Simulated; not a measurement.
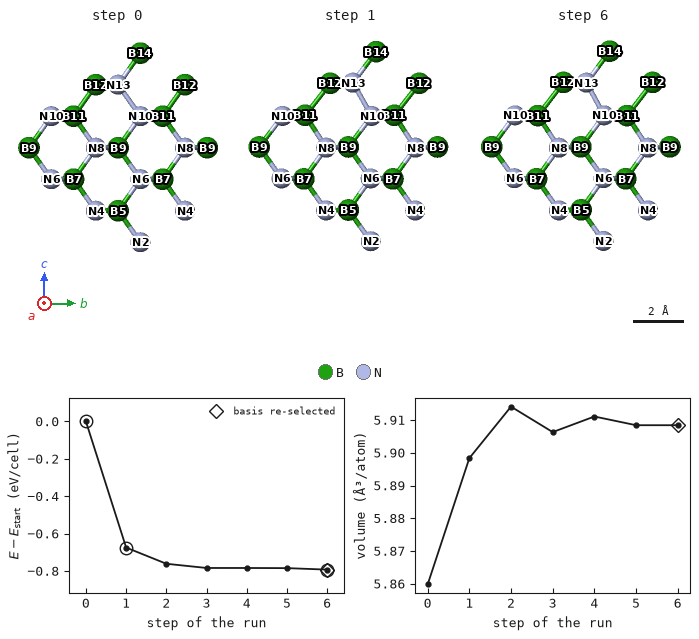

Frames of a relaxation of an interface cell of composition BN, marked on the history of the run. The picture is a ball-and-stick view of the atoms within 4.2 Å of the atom that moves most (axes of the cell of the calculation), seen along the a axis.

Case: antiphase boundary on (1 1 0), species swapped.

All numbers below come from DFT PBEsol, scalar-relativistic, plane waves, PAW.

The input:
```yaml
crystal:
  lattice:
    - [2.5496213016, 0.0, 0.0]
    - [0.0, 3.6057090236, 0.0]
    - [0.0, 0.0, 15.2977278095]
  atoms:
    - { symbol: B, position: [0.0, 0.0, 0.0] }
    - { symbol: "N", position: [0.0, 0.25, 0.0833333333] }
    - { symbol: B, position: [0.5, 0.5, 0.0833333333] }
    - { symbol: "N", position: [0.5, 0.75, 0.1666666667] }
    - { symbol: B, position: [0.0, 0.0, 0.1666666667] }
    - { symbol: "N", position: [1.0, 0.25, 0.25] }
    - { symbol: B, position: [0.5, 0.5, 0.25] }
    - { symbol: "N", position: [0.5, 0.75, 0.3333333333] }
    - { symbol: B, position: [0.0, 0.0, 0.3333333333] }
    - { symbol: "N", position: [0.0, 0.25, 0.4166666667] }
    - { symbol: B, position: [0.5, 0.5, 0.4166666667] }
    - { symbol: B, position: [0.5, 0.75, 0.5] }
    - { symbol: "N", position: [1.0, 0.0, 0.5] }
    - { symbol: B, position: [0.0, 0.25, 0.5833333333] }
    - { symbol: "N", position: [0.5, 0.5, 0.5833333333] }
    - { symbol: B, position: [0.5, 0.75, 0.6666666667] }
    - { symbol: "N", position: [0.0, 0.0, 0.6666666667] }
    - { symbol: B, position: [0.0, 0.25, 0.75] }
    - { symbol: "N", position: [0.5, 0.5, 0.75] }
    - { symbol: B, position: [0.5, 0.75, 0.8333333333] }
    - { symbol: "N", position: [1.0, 0.0, 0.8333333333] }
    - { symbol: B, position: [0.0, 0.25, 0.9166666667] }
    - { symbol: "N", position: [0.5, 0.5, 0.9166666667] }
    - { symbol: "N", position: [0.5, 0.75, 0.0] }
basis:
  ecutwfc: 420
kpoints:
  mp_grid: { grid: [10, 6, 2] }
hamiltonian:
  xc: pbesol
scf:
  occupations: { method: gaussian, width: 0.05 }
output:
  forces: true
  stress: true
  eigenvalues: true
  populations: true
relax:
  adjacent_minimum: "off"
  f_tol: 0.02
  max_steps: 45
  cell: { fix: [a, b, alpha, beta, gamma], stress_tol: 0.1 }
```

Command:
```bash
dft run input.yaml --threads 2 --pin off --max-ram 5120MiB --backend cpu --events-out ev --progress --plain --runs-dir out
```

What happens along the run?

Answer. The largest moves relative to the cell, 0.13 Å, are those of B3, B9, B14 and B20. B9 goes along −b. Largest moves by element: B 0.13 Å, N 0.13 Å. The drawn cell changes as follows: a unchanged at 2.550 Å, b unchanged at 3.606 Å, c 15.298 → 15.425 Å (+0.8 %); the volume changes by +0.8 %. Near-neighbour distances that change, for instance: B11–B12 1.561 → 1.692 Å, N10–N13 1.561 → 1.507 Å, B12–N13 1.561 → 1.577 Å, B7–N8 1.561 → 1.548 Å. Among the angles between lasting bonds that change: N10–N13–B14 109.5° → 115.0°, N10–N13–B12 109.5° → 106.6°, B9–N8–B11 109.5° → 107.0°. Over 5 accepted moves (6 points after the start) the energy falls by 0.793 eV per cell of the calculation. Largest force component: 1.6 eV/Å at the start, 0.004 eV/Å at the end. Pressure: 5.88 GPa at the start and 2.16 GPa at the end. The SCF was repeated once at an unchanged geometry on a basis and grid sized afresh for the cell, which shifted the energy by 8.0 meV per cell of the calculation at most. The run took 2.8 min on 2 threads of Arm Neoverse V2, with other jobs on the host, peak memory 0.69 GiB. Energy changes below include the shifts from bases selected anew. From step 0 to 1: N and B atoms move most (0.11 Å), volume +0.7 %, energy −0.675 eV per cell of the calculation. From step 1 to 6: B atoms move most (0.03 Å), volume +0.2 %, energy −0.118 eV per cell of the calculation.
